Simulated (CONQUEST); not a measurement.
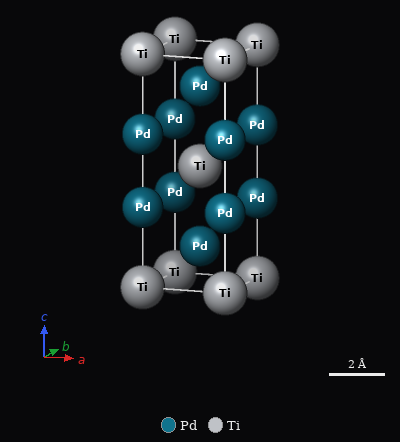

Fig. 1: The structure (spheres-only view of the cell of the calculation, seen slightly off an axis).

## Density-of-states run of TiPd2

System: TiPd2 (I4/mmm, 6 atoms in the cell).
Method: Kohn-Sham DFT of a periodic cell, AM05, PseudoDojo NC PBEsol, no spin polarisation (CONQUEST 1.3).

The structure derives from a Materials Project entry.

## The program's output
```
Simulation cell dimensions:     6.1885 a0 x     6.1885 a0 x    16.5851 a0

      Atomic coordinates (a0)
         Atom         X         Y         Z  Species
            1    0.0000    0.0000    5.6909        1
            2    3.0942    3.0942   13.9835        1
            3    0.0000    0.0000   10.8942        1
            4    3.0942    3.0942    2.6016        1
            5    0.0000    0.0000    0.0000        2
            6    3.0942    3.0942    8.2926        2

         Monkhorst-Pack mesh:   6 x   6 x   3 gamma-centred
        This calculation includes non-local pseudopotentials,
         with a maximum core radius of      8.22691935

    Job title: TiPd2
    Job to be run: static calculation

    Ground state search:
      Support functions represented with PAO basis
      1:1 PAO to SF mapping
      Non-spin-polarised electrons
      Solving for the K matrix using diagonalisation
      Using order  1 Methfessel-Paxton smearing

    Integration grid size:     32 x   32 x   96

    Integration grid spacing:  0.193 a0 x 0.193 a0 x 0.173 a0

    Number of species:  2
    --------------------------------------------------------
    |   #  mass (au)  Charge (e)  SF Rad (a0)  NSF  Label  |
    --------------------------------------------------------
    |   1    106.420      18.000        7.736   13  Pd     |
    |   2     47.880      12.000        8.509   13  Ti     |
    --------------------------------------------------------
          SCF tolerance:                 0.00000100
          SCF iterations:               100

    LibXC version:  6. 2. 2
    Using the GGA functional Armiento & Mattsson 05
    Using the GGA functional Armiento & Mattsson 05

           radial cut-off to be used is taken to be max PAO cut-off radius for this species:    7.492897

           greatest ang. mom. for making density from PAOs:  2

           radial cut-off to be used is taken to be max PAO cut-off radius for this species:    8.226919

           greatest ang. mom. for making density from PAOs:  2
    Minimum blocs/proc is     1536. Maximum blocs/proc is     1536
    set_atom_dens: In set_atomic_density, electrons :      96.000000000000
 matrix_size & matrix_size_padH =           78          78

    Screened ion int: energy:    -532.554647520948 Ha

    new_SC_potl: Starting.  Tolerance:  0.10000E-05

    PulayMixSC: Starting Pulay mixing, A_up =  0.500 A_dn =  0.500
    PulayMixSC: Spin non-polarised calculation.
          Harris-Foulkes Energy            :      -659.910310740190425 Ha
          GroundState Energy (kT --> 0)    :      -659.910294544462204 Ha
          Free Energy (E-TS)               :      -659.910286446597979 Ha
          DFT Total Energy                 :      -659.757882276146802 Ha
          Total number of electrons        :        95.999999999997712
    PulayMixSC: Pulay iteration     1 residual:              0.19311E-02
          Harris-Foulkes Energy            :      -659.950028977705415 Ha
          GroundState Energy (kT --> 0)    :      -659.950093948046060 Ha
          Free Energy (E-TS)               :      -659.950126433216383 Ha
          DFT Total Energy                 :      -659.410278258150356 Ha
          Total number of electrons        :        96.000046185722738
    PulayMixSC: Pulay iteration     2 residual:              0.25552E-02
          Harris-Foulkes Energy            :      -659.876010483994264 Ha
          GroundState Energy (kT --> 0)    :      -659.876035737507664 Ha
          Free Energy (E-TS)               :      -659.876048364264307 Ha
          DFT Total Energy                 :      -659.728977475128431 Ha
          Total number of electrons        :        96.000054492739054
    PulayMixSC: Pulay iteration     3 residual:              0.14238E-02
          Harris-Foulkes Energy            :      -659.862048569548733 Ha
          GroundState Energy (kT --> 0)    :      -659.862001271034728 Ha
          Free Energy (E-TS)               :      -659.861977621777669 Ha
          DFT Total Energy                 :      -659.857177798656608 Ha
          Total number of electrons        :        96.000073974194535
    PulayMixSC: Pulay iteration     4 residual:              0.28062E-03
          Harris-Foulkes Energy            :      -659.862284597028065 Ha
          GroundState Energy (kT --> 0)    :      -659.862255784229433 Ha
          Free Energy (E-TS)               :      -659.862241377830173 Ha
          DFT Total Energy                 :      -659.854539898752250 Ha
          Total number of electrons        :        96.000090441590061
    PulayMixSC: Pulay iteration     5 residual:              0.31190E-03
          Harris-Foulkes Energy            :      -659.861413199842787 Ha
          GroundState Energy (kT --> 0)    :      -659.861376569587378 Ha
          Free Energy (E-TS)               :      -659.861358254459674 Ha
          DFT Total Energy                 :      -659.861309342257414 Ha
          Total number of electrons        :        96.000090212229779
    PulayMixSC: Pulay iteration     6 residual:              0.36540E-04
          Harris-Foulkes Energy            :      -659.861401819136404 Ha
          GroundState Energy (kT --> 0)    :      -659.861365306151356 Ha
          Free Energy (E-TS)               :      -659.861347049658775 Ha
          DFT Total Energy                 :      -659.861390411566390 Ha
          Total number of electrons        :        96.000091101940100
    PulayMixSC: Pulay iteration     7 residual:              0.12170E-04
          Harris-Foulkes Energy            :      -659.861400856975138 Ha
          GroundState Energy (kT --> 0)    :      -659.861364293386714 Ha
          Free Energy (E-TS)               :      -659.861346011592445 Ha
          DFT Total Energy                 :      -659.861400846215133 Ha
          Total number of electrons        :        96.000091896395332
    PulayMixSC: Pulay iteration     8 residual:              0.46579E-06
    PulayMixSC: Reached SCF tolerance of  0.46579E-06 after      8 iterations
      | Number of electrons      =        96.000092
      |* band energy as 2Tr[K.H] =      -119.314890357249396 Ha
      |  screened ion-ion energy =      -532.554647520947924 Ha
      |  Ha correction           =         3.844128063425124 Ha
      |  XC correction           =       -11.835996896220582 Ha
      | GS Energy with kT -> 0   =      -659.861364293386714 Ha
      | Free Energy as E-TS      =      -659.861346011592445 Ha
      |* Harris-Foulkes energy   =      -659.861400856975138 Ha
      |* DFT total energy        =      -659.861400846215133 Ha
      |  estimated accuracy      =        -0.000000010760004 Ha
    get_E_and_F: Change in energy during last step of electronic optimisation:  0.96216E-06

    BIBLIOGRAPHY: Please consider citing the following references in the conquest.bib file

    CONQUEST:         Bowler2002pt, Miyazaki2004, Nakata2020
    Basis:            Bowler2019
    DM:               Bowler:2006xr
    Pseudopotentials: Hamann2013, Bowler2019
    XC references from LibXC:
      R. Armiento and A. E. Mattsson.,  Phys. Rev. B 72, 085108 (2005)
      R. Armiento and A. E. Mattsson.,  Phys. Rev. B 72, 085108 (2005)

    Warnings written to file Conquest_warnings; please check
```

## File coords.dat
```
    6.1884675540     0.0000000000     0.0000000000
    0.0000000000     6.1884675540     0.0000000000
    0.0000000000     0.0000000000    16.5851170821
6
  0.0000000000   0.0000000000   0.3431350000 1 T T T
  0.5000000000   0.5000000000   0.8431350000 1 T T T
  0.0000000000   0.0000000000   0.6568650000 1 T T T
  0.5000000000   0.5000000000   0.1568650000 1 T T T
  0.0000000000   0.0000000000   0.0000000000 2 T T T
  0.5000000000   0.5000000000   0.5000000000 2 T T T
```

## File PostProcessCQ.log
```
CONQUEST charge density conversion and STM image simulation

D. R. Bowler (UCL) and A. Nakata (NIMS)

  Creating projected density of states (pDOS); also generating DOS

  Calculating density of states (DOS)
    Reading k-points from eigenvalues file, not setting from input file
    Fermi level:     -0.23654 Ha   (=    -6.437 eV)
  Reading bands between   -0.100E+13Ha and    0.100E+13Ha
  Bands     1 to    78 were written out by CONQUEST
  DOS lower limit set by user:     -0.68650 Ha
  DOS upper limit set by user:      0.11350 Ha
  Sigma set by user:     0.003000 Ha
  Dividing DOS into   501 bins of width     0.001648 Ha
 iDOS_low is    24.000000016799209
  DOS between      -0.699 Ha and Ef integrates to       48.000 electrons
  DOS between      -0.699 Ha and       0.126 Ha integrates to       76.695 electrons

  Calculating projected density of states (DOS)
    Resolving in l
    Producing pDOS for all atoms in cell
  Opening block file: hilbert_make_blk.dat
  Original run on        1 processors
  Results of integrating pDOS between      -0.699 and       0.126 Ha (electrons per atom).
       Atom       Total        l=0        l=1        l=2
          1      10.179      0.667      0.559      8.953
          2      10.179      0.667      0.559      8.953
          3      10.179      0.667      0.559      8.953
          4      10.179      0.667      0.559      8.953
          5       3.642      0.496      0.669      2.476
          6       3.642      0.496      0.669      2.476
  Integrated pDOS:      48.000 electrons
```

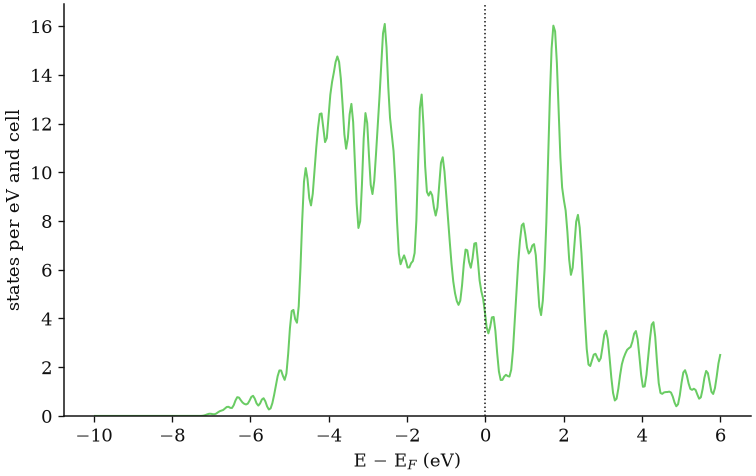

Fig. 2: Density of states from the levels on the mesh of the run, whose fine structure reflects that mesh, with energies from the Fermi level of the run. At the top of the window the curve may fall because the computed bands end.

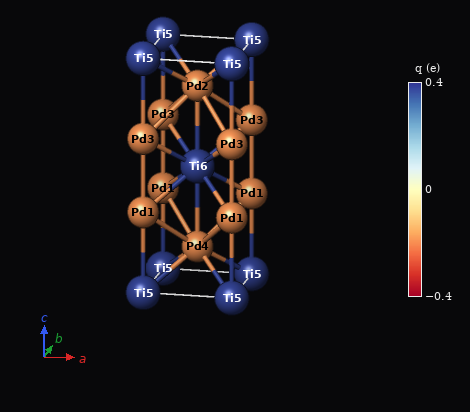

Fig. 3: Mulliken charges, as the colour of each atom (ball-and-stick view of the cell of the calculation, seen slightly off an axis; atoms are numbered from 1 in the order of the input). By element: Pd −0.19 and Ti +0.38 e.

This output came from the following input.

## The input
```
IO.Title TiPd2
IO.Coordinates coords.dat
IO.FractionalAtomicCoords T
IO.Iprint 2
IO.Iprint_init 1
General.NumberOfSpecies 2
General.PseudopotentialType hamann
General.FunctionalType -120135
General.DifferentFunctional T
AtomMove.TypeOfRun static
AtomMove.FullStress T
Grid.GridCutoff 120
DM.SolutionMethod diagon
Diag.MPMesh T
Diag.GammaCentred T
Diag.MPMeshX 6
Diag.MPMeshY 6
Diag.MPMeshZ 3
Diag.kT 0.00183747
minE.SCTolerance 1e-6
Diag.SmearingType 1
Diag.MPOrder 1
SC.MaxIters 100
IO.AtomChargeOutput T
IO.writeDOS T
IO.write_proj_DOS T
%block ChemicalSpeciesLabel
1 106.420 Pd
2 47.880 Ti
%endblock
```

Command:
```bash
Conquest, then PostProcessCQ with the Process lines added to Conquest_input
```

## Results in brief

- outcome: converged
- space group (tolerance 0.01 Å): I4/mmm (139)
- electrons treated: 96
- free energy: −17955.7420 eV
- Fermi energy of the self-consistent step: −6.437 eV
- gap on the k-point mesh: none (metallic)
- hardware: 1 thread of Intel Xeon @ 2.50GHz (Skylake/Cascade Lake), 16 GiB of memory available, shared host
- wall time: 84 s
- peak memory: 0.8 GiB

## Notes

Further notes kept with the run: read_and_write: Functional in input file differs to pseudopotential but proceeding: -120135 -116133. Points of doubt noted for this run: potential of other functional; small atomic basis.
